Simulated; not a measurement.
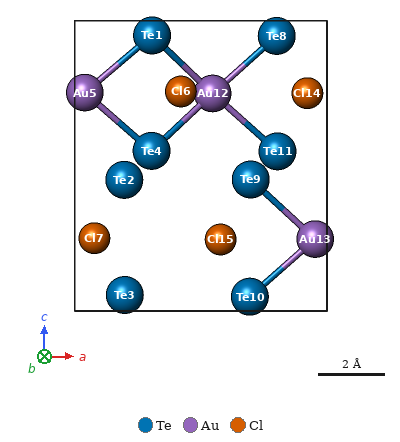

Fig. 1: The input geometry (ball-and-stick view of the cell of the calculation, along the b axis; atoms are numbered from 1 in the order of the input).

# Nudged elastic band of Au$_{3}$Te$_{8}$Cl$_{4}$ (part 1 of 3)

- system: Au$_{3}$Te$_{8}$Cl$_{4}$ (defect cell, 15 atoms in the cell)
- method: DFT with PBE, PAW plane waves, no spin polarisation

The structure derives from an entry of the Crystallography Open Database. Figures and captions count atoms from 1; the log counts them from 0 in places.

What the program printed
```
Warning: neb: disabling space-group detection — the band's intermediate images generally break the endpoint symmetry, so no spatial operation reduces the k-mesh or symmetrises the density, except that a semilocal band can use its path's symmetry ahead of convergence; time reversal is kept, so that k and −k are solved as one point where they differ and the mesh holds both, and exact exchange and, on two spinor components, a DFT+U term hold to it where the run has them: on two components no moment then forms, and a state that bears one, which a typed moment (crystal.atoms[].spin; refused beside efield: under a hybrid functional) reaches, can lie lower, under hf by electronvolts; crystal.symmetry.detect: false (a key that needs symmetry detection or time reversal refuses this as the deck is read) with time_reversal: false beside it drops time reversal too
Engine: dft, x86_64-unknown-linux-gnu
Pseudopotentials: kind: paw
Pseudopotential: Te, paw, valence charge 16, recommended cutoff 420 eV (normal), Te.paw
Pseudopotential: Au, paw, valence charge 19, recommended cutoff 420 eV (normal), Au.paw
Pseudopotential: Cl, paw, valence charge 7, recommended cutoff 420 eV (normal), Cl.paw
Functional definition: PBE
  parameter kappa = 0.804
  parameter beta = 0.06672455060314922
  exchange = pbe_x(kappa = kappa, mu = beta*pi^2/3)
  correlation = pbe_c(beta = beta)
parallel-image band execution: 2 concurrent image workers
NEB image 0
Crystal: 15 atoms, lattice volume = 431.253 Å³
Basis set: ecut = 420 eV, 8457 PW (Γ), exchange–correlation on 120×90×120 points (8 copies of the dense FFT grid, shifted against one another)
Bands: 128, of which v1, the nominal top of the filled ones, is band 107 counted from 1 (106 counted from 0)
Symmetry: 1 space group operations
k-points: 8 of 12 (time reversal used)
Non-local potential: Te, projectors of the file, l = 0: 2, l = 1: 2, l = 2: 2, l = 3: 2
Non-local potential: Au, projectors of the file, l = 0: 3, l = 1: 2, l = 2: 2, l = 3: 1
Non-local potential: Cl, projectors of the file, l = 0: 2, l = 1: 2, l = 2: 2
PAW form: soft (Blöchl's): semilocal exchange-correlation on the pseudo side does not see the compensation charge
PAW one-centre angular grid: Te, 590 points (default); XC on 64 Gauss nodes
PAW one-centre angular grid: Au, 590 points (default); XC on 64 Gauss nodes
PAW one-centre angular grid: Cl, 110 points (default); XC on 64 Gauss nodes
Initial density: superposition of atomic densities (neutral atoms: chi_scale 0, normalization atom), corrected by the library's trained network
Initial wavefunctions: pseudopotential atomic-orbital guess
Functional: x = pbe(κ = 0.804, μ = 0.2195149727645171), c = pbe(β = 0.06672455060314922)
SCF iter   1: F=—  HF=-99608.176677 eV  |F-HF|=—  |Δ(HF+E_count)|=         —  Δρ=3.04e-3  dr2=8.78e-2  ethr=1.77e-3  ⟨swp⟩=7.4  Hψ=4168  notcnv=0  defer=21
preconditioner: auto → LDOS  [metal: Δε(μ)=0.091 eV  Ē_g=9.076 eV  σ=0.150 eV  W_gap=0.43  n_scr=104 (ndim 8)  ℏωp=18.7 eV  f_vac=0.037  D(μ)=7.57/eV (n_scr^D=48)  β→1.0]
SCF iter   2: F=—  HF=-99608.170143 eV  |F-HF|=—  |Δ(HF+E_count)|=   6.53e-3  S|Δr|=    0.00e0  Δρ=1.58e-3  dr2=1.60e-2  ethr=4.12e-5  ⟨swp⟩=2.0  Hψ=1621  notcnv=0  defer=22
SCF iter   3: F=—  HF=-99608.167669 eV  |F-HF|=—  |Δ(HF+E_count)|=   2.47e-3  S|Δr|=    0.00e0  Δρ=8.49e-4  dr2=8.05e-3  ethr=7.51e-6  ⟨swp⟩=2.2  Hψ=1697  notcnv=0  defer=22
SCF iter   4: F=—  HF=-99608.166124 eV  |F-HF|=—  |Δ(HF+E_count)|=   1.55e-3  S|Δr|=    0.00e0  Δρ=3.85e-4  dr2=1.29e-3  ethr=3.78e-6  ⟨swp⟩=2.0  Hψ=1261  notcnv=0  defer=22
SCF iter   5: F=—  HF=-99608.165874 eV  |F-HF|=—  |Δ(HF+E_count)|=   2.49e-4  S|Δr|=    0.00e0  Δρ=1.11e-4  dr2=1.20e-4  ethr=6.07e-7  ⟨swp⟩=2.0  Hψ=1241  notcnv=0  defer=22
SCF iter   6: F=—  HF=-99608.165849 eV  |F-HF|=—  |Δ(HF+E_count)|=   2.51e-5  S|Δr|=    0.00e0  Δρ=3.80e-5  dr2=9.90e-6  ethr=5.62e-8  ⟨swp⟩=2.0  Hψ=1293  notcnv=0  defer=22
SCF iter   7: F=—  HF=-99608.165643 eV  |F-HF|=—  |Δ(HF+E_count)|=   2.06e-4  S|Δr|=    0.00e0  Δρ=1.50e-5  dr2=2.16e-6  ethr=4.65e-9  ⟨swp⟩=2.0  Hψ=1326  notcnv=0  defer=22
SCF iter   8: F=—  HF=-99608.165643 eV  |F-HF|=—  |Δ(HF+E_count)|=   2.09e-7  S|Δr|=    0.00e0  Δρ=5.66e-6  dr2=3.43e-7  ethr=1.01e-9  ⟨swp⟩=2.0  Hψ=1620  notcnv=0  defer=22
SCF iter   9: F=-99608.165643 eV  HF=-99608.165643 eV  |F-HF|=6.57e-8  |Δ(HF+E_count)|=   4.08e-8  S|Δr|=    0.00e0  Δρ=2.62e-6  dr2=8.01e-8  ethr=4.69e-11  ⟨swp⟩=5.0  Hψ=3259  notcnv=0
SCF 1 converged in 9 iterations: F = -99608.165643 eV  dr2 = 8.01e-8
  greatest PAW one-centre occupation: 1.000 electrons in one spin orbital (limit 2), on the Au atom at site 12 (counted from 0), in its partial waves of l = 0
NSCF: frozen V_eff on 8 k-points
NEB image 6
SCF iter   1: F=—  HF=-99608.161730 eV  |F-HF|=—  |Δ(HF+E_count)|=         —  Δρ=3.14e-3  dr2=9.59e-2  ethr=1.77e-3  ⟨swp⟩=7.8  Hψ=4190  notcnv=0  defer=20
preconditioner: auto → LDOS  [insulator: Δε(μ)=0.119 eV  Ē_g=9.084 eV  σ=0.150 eV  W_gap=0.54  n_scr=104 (ndim 8)  ℏωp=18.7 eV  f_vac=0.038  D(μ)=6.68/eV (n_scr^D=32)  ε∞_Penn≈5.2  β→1.0]
SCF iter   2: F=—  HF=-99608.153936 eV  |F-HF|=—  |Δ(HF+E_count)|=   7.79e-3  S|Δr|=    0.00e0  Δρ=1.67e-3  dr2=1.81e-2  ethr=4.50e-5  ⟨swp⟩=2.0  Hψ=1621  notcnv=0  defer=20
SCF iter   3: F=—  HF=-99608.150918 eV  |F-HF|=—  |Δ(HF+E_count)|=   3.02e-3  S|Δr|=    0.00e0  Δρ=8.31e-4  dr2=7.98e-3  ethr=8.49e-6  ⟨swp⟩=2.0  Hψ=1701  notcnv=0  defer=20
SCF iter   4: F=—  HF=-99608.149341 eV  |F-HF|=—  |Δ(HF+E_count)|=   1.58e-3  S|Δr|=    0.00e0  Δρ=3.39e-4  dr2=1.04e-3  ethr=3.74e-6  ⟨swp⟩=2.0  Hψ=1260  notcnv=0  defer=20
SCF iter   5: F=—  HF=-99608.149149 eV  |F-HF|=—  |Δ(HF+E_count)|=   1.92e-4  S|Δr|=    0.00e0  Δρ=9.30e-5  dr2=8.24e-5  ethr=4.89e-7  ⟨swp⟩=2.0  Hψ=1249  notcnv=0  defer=20
SCF iter   6: F=—  HF=-99608.148944 eV  |F-HF|=—  |Δ(HF+E_count)|=   2.05e-4  S|Δr|=    0.00e0  Δρ=3.16e-5  dr2=5.26e-6  ethr=3.87e-8  ⟨swp⟩=2.0  Hψ=1294  notcnv=0  defer=20
SCF iter   7: F=—  HF=-99608.148945 eV  |F-HF|=—  |Δ(HF+E_count)|=   1.57e-6  S|Δr|=    0.00e0  Δρ=1.23e-5  dr2=1.13e-6  ethr=2.47e-9  ⟨swp⟩=2.0  Hψ=1742  notcnv=0  defer=20
SCF iter   8: F=—  HF=-99608.148945 eV  |F-HF|=—  |Δ(HF+E_count)|=   9.03e-8  S|Δr|=    0.00e0  Δρ=3.91e-6  dr2=1.33e-7  ethr=5.32e-10  ⟨swp⟩=2.0  Hψ=1269  notcnv=0  defer=20
SCF iter   9: F=-99608.148945 eV  HF=-99608.148945 eV  |F-HF|=2.78e-8  |Δ(HF+E_count)|=   1.37e-9  S|Δr|=    0.00e0  Δρ=1.79e-6  dr2=3.51e-8  ethr=4.69e-11  ⟨swp⟩=4.0  Hψ=3201  notcnv=0
SCF 2 converged in 9 iterations: F = -99608.148945 eV  dr2 = 3.51e-8
[... from here on the iterations of each SCF are left out, up to the last one ...]
NSCF: frozen V_eff on 8 k-points
NEB end point (image 0): max|allowed force component| = 5.232e-1 eV/Å (the criterion of neb.relax_end_points is 2.000e-2)
NEB end point (image 6): max|allowed force component| = 5.620e-1 eV/Å (the criterion of neb.relax_end_points is 2.000e-2)
NEB image 0, for its relaxation
Initial density: handed on by an earlier stage of this run
Initial wavefunctions: those handed on with the density
preconditioner: auto → LDOS  [metal: Δε(μ)=0.034 eV  Ē_g=9.076 eV  σ=0.150 eV  W_gap=0.14  n_scr=104 (ndim 8)  ℏωp=18.7 eV  f_vac=0.035  D(μ)=8.64/eV (n_scr^D=52)  β→1.0]
SCF 3 converged in 2 iterations: F = -99608.165643 eV  dr2 = 4.87e-8
NEB image 0, for its relaxation
preconditioner: auto → LDOS  [metal: Δε(μ)=0.009 eV  Ē_g=9.084 eV  σ=0.150 eV  W_gap=0.04  n_scr=104 (ndim 8)  ℏωp=18.7 eV  f_vac=0.030  D(μ)=9.44/eV (n_scr^D=52)  β→1.0]
SCF 4 converged in 10 iterations: F = -99608.390151 eV  dr2 = 2.18e-8
NEB image 0, for its relaxation
preconditioner: auto → LDOS  [metal: Δε(μ)=0.017 eV  Ē_g=9.068 eV  σ=0.150 eV  W_gap=0.08  n_scr=104 (ndim 8)  ℏωp=18.7 eV  f_vac=0.031  D(μ)=9.08/eV (n_scr^D=52)  β→1.0]
SCF 5 converged in 9 iterations: F = -99608.522549 eV  dr2 = 3.26e-8
NEB image 0, for its relaxation
preconditioner: auto → Resta (q_TF=auto, 2.426 Å⁻¹)  ε∞=5.2  [insulator: Δε(μ)=0.339 eV  Ē_g=9.070 eV  σ=0.150 eV  W_gap=0.86  n_scr=104 (ndim 8)  ℏωp=18.7 eV  f_vac=0.039  D(μ)=1.03/eV (n_scr^D=0)  ε∞_Penn≈5.2]
preconditioner: auto → LDOS  [insulator: Δε(μ)=0.329 eV  Ē_g=9.077 eV  σ=0.150 eV  W_gap=0.84  n_scr=104 (ndim 8)  ℏωp=18.7 eV  f_vac=0.039  D(μ)=1.31/eV (n_scr^D=2)  ε∞_Penn≈5.2  β→1.0]
SCF 6 converged in 9 iterations: F = -99608.581354 eV  dr2 = 1.08e-8
NEB image 0, for its relaxation
preconditioner: auto → LDOS  [insulator: Δε(μ)=0.220 eV  Ē_g=9.053 eV  σ=0.150 eV  W_gap=0.79  n_scr=104 (ndim 8)  ℏωp=18.7 eV  f_vac=0.033  D(μ)=3.12/eV (n_scr^D=12)  ε∞_Penn≈5.3  β→1.0]
SCF 7 converged in 8 iterations: F = -99608.658513 eV  dr2 = 9.05e-8
NEB image 0, for its relaxation
preconditioner: auto → LDOS  [insulator: Δε(μ)=0.225 eV  Ē_g=9.062 eV  σ=0.150 eV  W_gap=0.77  n_scr=104 (ndim 8)  ℏωp=18.7 eV  f_vac=0.033  D(μ)=2.54/eV (n_scr^D=4)  ε∞_Penn≈5.2  β→1.0]
SCF 8 converged in 7 iterations: F = -99608.665498 eV  dr2 = 3.31e-8
NEB image 0, for its relaxation
preconditioner: auto → LDOS  [insulator: Δε(μ)=0.236 eV  Ē_g=9.058 eV  σ=0.150 eV  W_gap=0.79  n_scr=104 (ndim 8)  ℏωp=18.7 eV  f_vac=0.033  D(μ)=2.38/eV (n_scr^D=4)  ε∞_Penn≈5.2  β→1.0]
SCF 9 converged in 6 iterations: F = -99608.666764 eV  dr2 = 7.26e-8
NEB image 0, for its relaxation
preconditioner: auto → LDOS  [insulator: Δε(μ)=0.242 eV  Ē_g=9.057 eV  σ=0.150 eV  W_gap=0.80  n_scr=104 (ndim 8)  ℏωp=18.7 eV  f_vac=0.033  D(μ)=2.35/eV (n_scr^D=4)  ε∞_Penn≈5.2  β→1.0]
SCF 10 converged in 6 iterations: F = -99608.667414 eV  dr2 = 3.09e-8
NEB image 0, for its relaxation
preconditioner: auto → LDOS  [insulator: Δε(μ)=0.278 eV  Ē_g=9.057 eV  σ=0.150 eV  W_gap=0.84  n_scr=104 (ndim 8)  ℏωp=18.7 eV  f_vac=0.032  D(μ)=2.20/eV (n_scr^D=4)  ε∞_Penn≈5.2  β→1.0]
SCF 11 converged in 7 iterations: F = -99608.669401 eV  dr2 = 7.47e-8
NEB image 0, for its relaxation
preconditioner: auto → LDOS  [insulator: Δε(μ)=0.358 eV  Ē_g=9.051 eV  σ=0.150 eV  W_gap=0.89  n_scr=104 (ndim 8)  ℏωp=18.7 eV  f_vac=0.033  D(μ)=2.02/eV (n_scr^D=4)  ε∞_Penn≈5.3  β→1.0]
SCF 12 converged in 8 iterations: F = -99608.673809 eV  dr2 = 1.43e-8
NEB image 0, for its relaxation
preconditioner: auto → LDOS  [insulator: Δε(μ)=0.400 eV  Ē_g=9.054 eV  σ=0.150 eV  W_gap=0.87  n_scr=104 (ndim 8)  ℏωp=18.7 eV  f_vac=0.035  D(μ)=2.03/eV (n_scr^D=4)  ε∞_Penn≈5.3  β→1.0]
SCF 13 converged in 8 iterations: F = -99608.676725 eV  dr2 = 1.57e-8
NEB image 0, for its relaxation
preconditioner: auto → LDOS  [insulator: Δε(μ)=0.363 eV  Ē_g=9.060 eV  σ=0.150 eV  W_gap=0.86  n_scr=104 (ndim 8)  ℏωp=18.7 eV  f_vac=0.035  D(μ)=1.88/eV (n_scr^D=4)  ε∞_Penn≈5.2  β→1.0]
SCF 14 converged in 7 iterations: F = -99608.683580 eV  dr2 = 7.78e-8
NEB image 0, for its relaxation
preconditioner: auto → LDOS  [insulator: Δε(μ)=0.374 eV  Ē_g=9.061 eV  σ=0.150 eV  W_gap=0.87  n_scr=104 (ndim 8)  ℏωp=18.7 eV  f_vac=0.035  D(μ)=1.91/eV (n_scr^D=4)  ε∞_Penn≈5.2  β→1.0]
SCF 15 converged in 6 iterations: F = -99608.684077 eV  dr2 = 1.22e-8
NEB image 0, for its relaxation
preconditioner: auto → LDOS  [insulator: Δε(μ)=0.372 eV  Ē_g=9.065 eV  σ=0.150 eV  W_gap=0.86  n_scr=104 (ndim 8)  ℏωp=18.7 eV  f_vac=0.035  D(μ)=1.90/eV (n_scr^D=4)  ε∞_Penn≈5.2  β→1.0]
SCF 16 converged in 6 iterations: F = -99608.684787 eV  dr2 = 8.69e-8
NEB image 0, for its relaxation
preconditioner: auto → LDOS  [insulator: Δε(μ)=0.377 eV  Ē_g=9.063 eV  σ=0.150 eV  W_gap=0.87  n_scr=104 (ndim 8)  ℏωp=18.7 eV  f_vac=0.035  D(μ)=1.93/eV (n_scr^D=4)  ε∞_Penn≈5.2  β→1.0]
SCF 17 converged in 6 iterations: F = -99608.685122 eV  dr2 = 2.80e-8
NEB image 0
preconditioner: auto → LDOS  [insulator: Δε(μ)=0.377 eV  Ē_g=9.061 eV  σ=0.150 eV  W_gap=0.86  n_scr=104 (ndim 8)  ℏωp=18.7 eV  f_vac=0.035  D(μ)=1.93/eV (n_scr^D=4)  ε∞_Penn≈5.2  β→1.0]
SCF 18 converged in 3 iterations: F = -99608.685122 eV  dr2 = 3.31e-9
NSCF: frozen V_eff on 8 k-points
NEB end point (image 0): relaxed in 105 SCF iterations, 0.519479 eV lower, largest move of an atom 0.490 Å; not tested for a saddle point
NEB image 6, for its relaxation
preconditioner: auto → LDOS  [metal: Δε(μ)=0.067 eV  Ē_g=9.067 eV  σ=0.150 eV  W_gap=0.32  n_scr=104 (ndim 8)  ℏωp=18.7 eV  f_vac=0.036  D(μ)=7.93/eV (n_scr^D=52)  β→1.0]
SCF 19 converged in 2 iterations: F = -99608.148945 eV  dr2 = 2.05e-8
NEB image 6, for its relaxation
preconditioner: auto → LDOS  [metal: Δε(μ)=0.028 eV  Ē_g=9.095 eV  σ=0.150 eV  W_gap=0.12  n_scr=104 (ndim 8)  ℏωp=18.7 eV  f_vac=0.030  D(μ)=9.31/eV (n_scr^D=52)  β→1.0]
SCF 20 converged in 10 iterations: F = -99608.381428 eV  dr2 = 4.27e-8
NEB image 6, for its relaxation
preconditioner: auto → LDOS  [metal: Δε(μ)=0.020 eV  Ē_g=9.068 eV  σ=0.150 eV  W_gap=0.09  n_scr=104 (ndim 8)  ℏωp=18.7 eV  f_vac=0.031  D(μ)=9.04/eV (n_scr^D=52)  β→1.0]
SCF 21 converged in 9 iterations: F = -99608.520920 eV  dr2 = 3.00e-8
NEB image 6, for its relaxation
preconditioner: auto → Resta (q_TF=auto, 2.426 Å⁻¹)  ε∞=5.2  [insulator: Δε(μ)=0.312 eV  Ē_g=9.058 eV  σ=0.150 eV  W_gap=0.83  n_scr=104 (ndim 8)  ℏωp=18.7 eV  f_vac=0.037  D(μ)=1.09/eV (n_scr^D=0)  ε∞_Penn≈5.2]
preconditioner: auto → LDOS  [insulator: Δε(μ)=0.300 eV  Ē_g=9.062 eV  σ=0.150 eV  W_gap=0.81  n_scr=104 (ndim 8)  ℏωp=18.7 eV  f_vac=0.037  D(μ)=1.38/eV (n_scr^D=2)  ε∞_Penn≈5.2  β→1.0]
SCF 22 converged in 8 iterations: F = -99608.620722 eV  dr2 = 8.27e-8
NEB image 6, for its relaxation
preconditioner: auto → LDOS  [insulator: Δε(μ)=0.219 eV  Ē_g=9.053 eV  σ=0.150 eV  W_gap=0.79  n_scr=104 (ndim 8)  ℏωp=18.7 eV  f_vac=0.032  D(μ)=3.03/eV (n_scr^D=12)  ε∞_Penn≈5.3  β→1.0]
SCF 23 converged in 8 iterations: F = -99608.660356 eV  dr2 = 5.92e-8
NEB image 6, for its relaxation
preconditioner: auto → LDOS  [insulator: Δε(μ)=0.226 eV  Ē_g=9.061 eV  σ=0.150 eV  W_gap=0.78  n_scr=104 (ndim 8)  ℏωp=18.7 eV  f_vac=0.033  D(μ)=2.52/eV (n_scr^D=4)  ε∞_Penn≈5.2  β→1.0]
SCF 24 converged in 7 iterations: F = -99608.665612 eV  dr2 = 3.20e-8
NEB image 6, for its relaxation
preconditioner: auto → LDOS  [insulator: Δε(μ)=0.235 eV  Ē_g=9.059 eV  σ=0.150 eV  W_gap=0.79  n_scr=104 (ndim 8)  ℏωp=18.7 eV  f_vac=0.033  D(μ)=2.38/eV (n_scr^D=4)  ε∞_Penn≈5.2  β→1.0]
SCF 25 converged in 6 iterations: F = -99608.666714 eV  dr2 = 5.72e-8
NEB image 6, for its relaxation
preconditioner: auto → LDOS  [insulator: Δε(μ)=0.243 eV  Ē_g=9.058 eV  σ=0.150 eV  W_gap=0.80  n_scr=104 (ndim 8)  ℏωp=18.7 eV  f_vac=0.033  D(μ)=2.35/eV (n_scr^D=4)  ε∞_Penn≈5.2  β→1.0]
SCF 26 converged in 6 iterations: F = -99608.667398 eV  dr2 = 3.72e-8
NEB image 6, for its relaxation
preconditioner: auto → LDOS  [insulator: Δε(μ)=0.273 eV  Ē_g=9.056 eV  σ=0.150 eV  W_gap=0.84  n_scr=104 (ndim 8)  ℏωp=18.7 eV  f_vac=0.032  D(μ)=2.22/eV (n_scr^D=4)  ε∞_Penn≈5.2  β→1.0]
SCF 27 converged in 7 iterations: F = -99608.668963 eV  dr2 = 5.53e-8
NEB image 6, for its relaxation
preconditioner: auto → LDOS  [insulator: Δε(μ)=0.359 eV  Ē_g=9.050 eV  σ=0.150 eV  W_gap=0.89  n_scr=104 (ndim 8)  ℏωp=18.7 eV  f_vac=0.033  D(μ)=2.08/eV (n_scr^D=4)  ε∞_Penn≈5.3  β→1.0]
SCF 28 converged in 8 iterations: F = -99608.672075 eV  dr2 = 1.45e-8
NEB image 6, for its relaxation
preconditioner: auto → LDOS  [insulator: Δε(μ)=0.354 eV  Ē_g=9.056 eV  σ=0.150 eV  W_gap=0.86  n_scr=104 (ndim 8)  ℏωp=18.7 eV  f_vac=0.034  D(μ)=1.85/eV (n_scr^D=4)  ε∞_Penn≈5.2  β→1.0]
SCF 29 converged in 8 iterations: F = -99608.672893 eV  dr2 = 1.99e-8
NEB image 6, for its relaxation
preconditioner: auto → LDOS  [insulator: Δε(μ)=0.390 eV  Ē_g=9.060 eV  σ=0.150 eV  W_gap=0.86  n_scr=104 (ndim 8)  ℏωp=18.7 eV  f_vac=0.036  D(μ)=1.96/eV (n_scr^D=4)  ε∞_Penn≈5.2  β→1.0]
SCF 30 converged in 8 iterations: F = -99608.682150 eV  dr2 = 8.23e-9
NEB image 6, for its relaxation
preconditioner: auto → LDOS  [insulator: Δε(μ)=0.384 eV  Ē_g=9.064 eV  σ=0.150 eV  W_gap=0.86  n_scr=104 (ndim 8)  ℏωp=18.7 eV  f_vac=0.035  D(μ)=1.89/eV (n_scr^D=4)  ε∞_Penn≈5.2  β→1.0]
SCF 31 converged in 7 iterations: F = -99608.683546 eV  dr2 = 5.59e-8
NEB image 6, for its relaxation
preconditioner: auto → LDOS  [insulator: Δε(μ)=0.386 eV  Ē_g=9.070 eV  σ=0.150 eV  W_gap=0.86  n_scr=104 (ndim 8)  ℏωp=18.7 eV  f_vac=0.036  D(μ)=1.88/eV (n_scr^D=4)  ε∞_Penn≈5.2  β→1.0]
SCF 32 converged in 6 iterations: F = -99608.683473 eV  dr2 = 4.91e-8
NEB image 6, for its relaxation
preconditioner: auto → LDOS  [insulator: Δε(μ)=0.380 eV  Ē_g=9.063 eV  σ=0.150 eV  W_gap=0.86  n_scr=104 (ndim 8)  ℏωp=18.7 eV  f_vac=0.035  D(μ)=1.91/eV (n_scr^D=4)  ε∞_Penn≈5.2  β→1.0]
SCF 33 converged in 6 iterations: F = -99608.684432 eV  dr2 = 4.41e-8
NEB image 6, for its relaxation
preconditioner: auto → LDOS  [insulator: Δε(μ)=0.376 eV  Ē_g=9.065 eV  σ=0.150 eV  W_gap=0.86  n_scr=104 (ndim 8)  ℏωp=18.7 eV  f_vac=0.035  D(μ)=1.93/eV (n_scr^D=4)  ε∞_Penn≈5.2  β→1.0]
SCF 34 converged in 6 iterations: F = -99608.684930 eV  dr2 = 2.16e-8
NEB image 6, for its relaxation
preconditioner: auto → LDOS  [insulator: Δε(μ)=0.374 eV  Ē_g=9.066 eV  σ=0.150 eV  W_gap=0.86  n_scr=104 (ndim 8)  ℏωp=18.7 eV  f_vac=0.035  D(μ)=1.92/eV (n_scr^D=4)  ε∞_Penn≈5.2  β→1.0]
SCF 35 converged in 5 iterations: F = -99608.685073 eV  dr2 = 5.81e-8
NEB image 6
preconditioner: auto → LDOS  [insulator: Δε(μ)=0.374 eV  Ē_g=9.063 eV  σ=0.150 eV  W_gap=0.86  n_scr=104 (ndim 8)  ℏωp=18.7 eV  f_vac=0.035  D(μ)=1.92/eV (n_scr^D=4)  ε∞_Penn≈5.2  β→1.0]
SCF 36 converged in 2 iterations: F = -99608.685073 eV  dr2 = 8.70e-8
NSCF: frozen V_eff on 8 k-points
NEB end point (image 6): relaxed in 117 SCF iterations, 0.536128 eV lower, largest move of an atom 0.518 Å; not tested for a saddle point
```

Timing: the run behind this (15 atoms in its input) took 25 min of wall time on 4 threads (processor not recorded). The command was `dft run input.yaml --threads 4 --pin off --max-ram 8192MiB --backend cpu --events-out ev --progress --plain --runs-dir out`. The program was a development build.
